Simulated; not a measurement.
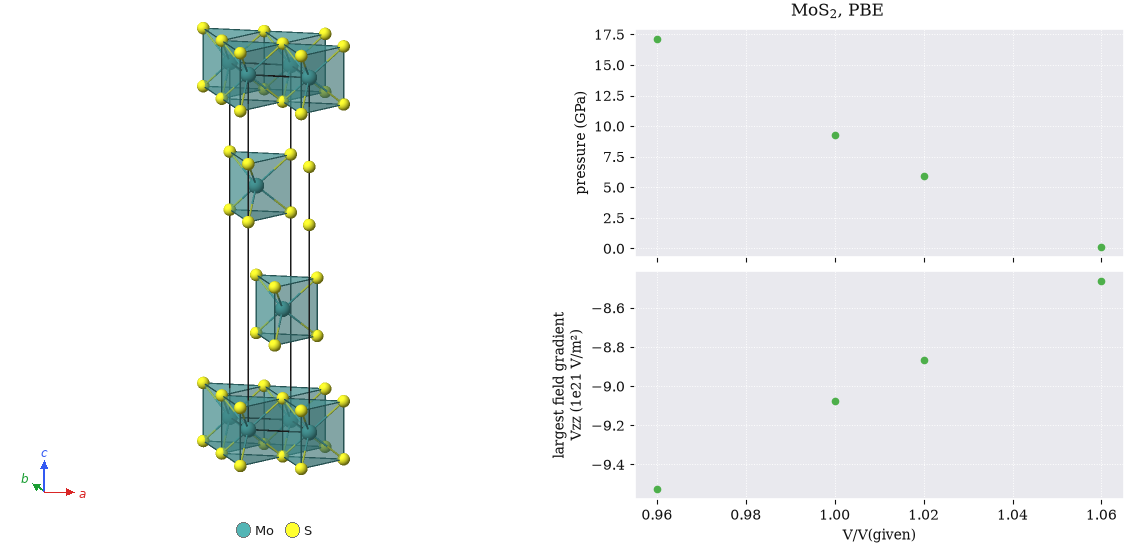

Plotted: pressure and largest field gradient Vzz against V/V(given) for MoS₂, space group R3m (No. 160). The conventional cell is drawn beside the plot.

Cell as given: a = 6.390 Å, b = 6.390 Å, c = 6.390 Å, α = 28.66°, β = 28.66°, γ = 28.66°; 3 atoms.

Calculation: periodic Kohn-Sham DFT of a crystal at fixed atoms, scaled to the stated factor times the given cell; pressure positive in compression. Level: PBE.

method frozen-core PAW; relativity scalar; k mesh 13×13×13; occupations Fermi–Dirac; smearing width 0.05 eV; wave cutoff 420 eV; PAW set soft_2.

V(given) is 17.68 Å³/atom.

The point at V/V(given) 0.99 is left out of the plot. What does the calculation give there?

| V/V(given) | pressure (GPa) | largest field gradient Vzz (1e21 V/m²) |
| --- | --- | --- |
| 0.99 | 11.1 | −9.185 |

Keep in mind: field gradient without spin-orbit coupling on heavy atoms; the volumes run don't bracket the minimum of the energy, so any equilibrium value is extrapolated; the atomic fractions, and in a volume scan the shape, are frozen while scaling, which makes layered, chain and framework solids too stiff.

Timing: 5 timed runs behind this (inputs of 3 atoms) took 13 to 35 s of wall time each (median 16 s), on one thread of Intel Xeon 6975P-C (Granite Rapids) or Intel Xeon Platinum 8488C (Sapphire Rapids). The hosts were shared, and the program was a development build.
